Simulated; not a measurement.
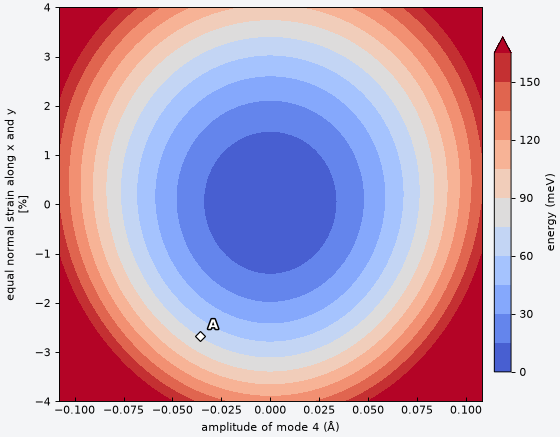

Al₂Cu (Fm-3m, No. 225; 3 atoms in the cell). The energy is mapped over a normal mode and a strain (zone-centre modes of the 3-atom cell of this scan). The first coordinate is: amplitude of mode 4 (265 cm⁻¹), largest displacement in the unstrained cell; the second: equal normal strain along x and y. Nothing is relaxed (the pattern is fixed in fractional coordinates). Grid: 7 × 7 points; 28 points were computed and 21 follow by symmetry. Points are written as (first, second). All energies are given in meV per cell relative to the lowest grid point. Level of theory: DFT PBEsol, scalar-relativistic, plane waves, PAW. Settings: cutoff 520 eV, k-mesh 14×14×14, gaussian smearing 0.15 eV, no spin polarisation.

The picture shows filled contours, one colour for all values above the top of the scale, the point A. Between grid points the surface is interpolated.

Question: Is A at rest? If not, where is it pushed?

Answer: A, at (−0.036 Å, −2.67 %), is not a stationary point. The computed force is 1000 meV for each Å towards larger values of the first coordinate and 43 meV for each 1 % towards larger values of the second coordinate.

PAW datasets: the set soft_1.

Cost: the run behind this (3 atoms in its input) took 19 min (wall time) on 2 threads of Arm Neoverse N1. The command was `dft run input.yaml --threads 2 --pin off --max-ram 4096MiB --backend cpu --events-out ev --progress --plain --runs-dir out`. The host was shared, and the program was a development build.
